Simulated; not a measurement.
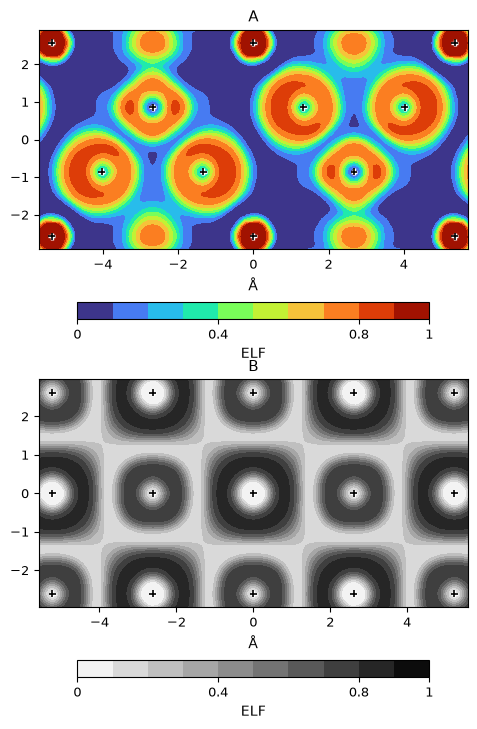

The electron localisation function of 2 systems, each on a plane through atoms (crosses mark nuclei in the plane).

Theory: DFT PBE, scalar-relativistic, plane waves, PAW.

System 1: ZrS, the (100) plane of the conventional cell. Space group Fm-3m; PAW files of the earlier set (soft_1).

```xyz
8
Lattice="5.2290 0.0000 0.0000 0.0000 5.2290 0.0000 0.0000 0.0000 5.2290" Properties=species:S:1:pos:R:3 pbc="T T T"
Zr    0.0000    0.0000    0.0000
Zr    2.6145    2.6145    0.0000
Zr    2.6145    0.0000    2.6145
Zr    0.0000    2.6145    2.6145
S     2.6145    0.0000    0.0000
S     0.0000    2.6145    0.0000
S     0.0000    0.0000    2.6145
S     2.6145    2.6145    2.6145
```

System 2: LiNbO₂, the (110) plane of the conventional cell. Space group P6₃/mmc; changed on purpose from its base cell (mode 8 frozen in at +0.000 Å, equal normal strain along x, y and z +0.0167); not relaxed (largest force 0.5 eV/Å); computed pressure about −10 GPa in this cell; PAW files of the earlier set (soft_1).

```cif
data_structure
_symmetry_space_group_name_H-M 'P 1'
_symmetry_Int_Tables_number 1
_cell_length_a 2.9690
_cell_length_b 2.9690
_cell_length_c 10.7059
_cell_angle_alpha 90.000
_cell_angle_beta 90.000
_cell_angle_gamma 120.000
_cell_volume 81.73
loop_
_atom_site_label
_atom_site_type_symbol
_atom_site_fract_x
_atom_site_fract_y
_atom_site_fract_z
_atom_site_occupancy
Li1 Li 0.00000 0.00000 0.00000 1
Li2 Li 0.00000 0.00000 0.50000 1
Nb1 Nb 0.33333 0.66667 0.75000 1
Nb2 Nb 0.66667 0.33333 0.25000 1
O1 O 0.33333 0.66667 0.12378 1
O2 O 0.66667 0.33333 0.62378 1
O3 O 0.33333 0.66667 0.37622 1
O4 O 0.66667 0.33333 0.87622 1
```

**Which map belongs to which system?**

Panel A is system 2, LiNbO₂: the plane holds Li, Nb and O. Li–O (2.17 Å): the ELF peaks at about 0.85 in the valence shell of O, 0.6 Å from its nucleus, and falls to about 0 next to Li (an ionic contact with no shared pair). Panel B is system 1, ZrS: the plane holds Zr and S. Zr–S (2.61 Å): the ELF peaks at about 0.85 in the valence shell of S, 0.8 Å from its nucleus, and is about 0.25 at the midpoint (no localised pair shows between them).

Run times: of two timed runs behind this (PBE single point; inputs of 2 to 8 atoms), the shorter needed 9.4 s of wall time and the longer 16 s, on 1 to 2 threads of Arm Neoverse N1. Launch command of the longer: `dft run input.yaml --threads 2 --pin off --max-ram 4096MiB --backend cpu --events-out ev --progress --plain --runs-dir out`. The hosts were shared with other jobs. The program was a development build.
